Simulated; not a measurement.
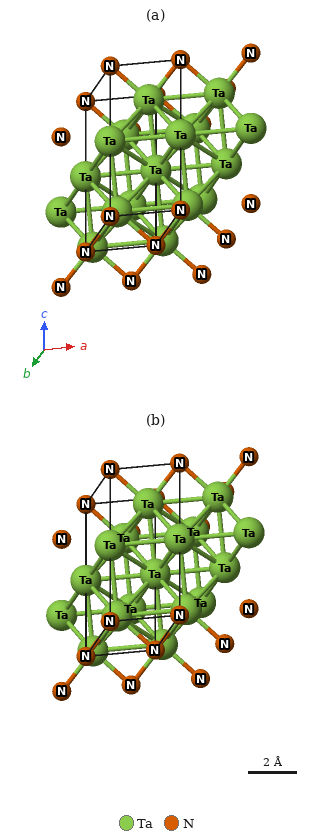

The structure of solid Ta₃N (set up in P-3m1) before (top) and after (bottom) a relaxation, at one scale.

The picture is a ball-and-stick view of the cell of the calculation, repeated 2 × 2 × 1 with one cell outlined, seen from a free direction.

These are results of an electronic-structure code, DFT r2SCAN, scalar-relativistic, plane waves, PAW, not measurements. (plane-wave cutoff 500 eV; k-point mesh 18 × 18 × 6; occupations gaussian; smearing width 0.1 eV; no spin polarisation; cell and atoms relaxed; force threshold 0.005 eV/Å; at most 80 steps)

**Summarise the run.**

The energy falls by 5.2 meV per atom in 3 accepted moves (5 points after the start). The largest force component goes from 0.061 to 0.0032 eV/Å. Pressure: −3.91 GPa at the start and 0.02 GPa at the end. The line search rejected the trial step at point 1 of the run, counted from 0. At 1 point the geometry stayed and the basis and grid were re-selected for the new cell (energy shift of 0.1 meV per atom at most each time). The largest moves relative to the cell, 0.012 Å, are those of Ta atoms. N stays in place. Cell: a = b 3.032 → 2.990 Å (−1.4 %), c 7.524 → 7.603 Å (+1.0 %). Volume −1.7 %. Some distances before and after: Ta–Ta 3.032 → 2.990 Å, Ta–Ta 3.149 → 3.179 Å. The space group stays P-3m1 (No. 164). Cost: 7 min on 1 thread of Intel(R) Xeon(R) Processor @ 2.50GHz (Skylake/Cascade Lake), on a shared host, peak memory 0.76 GiB.
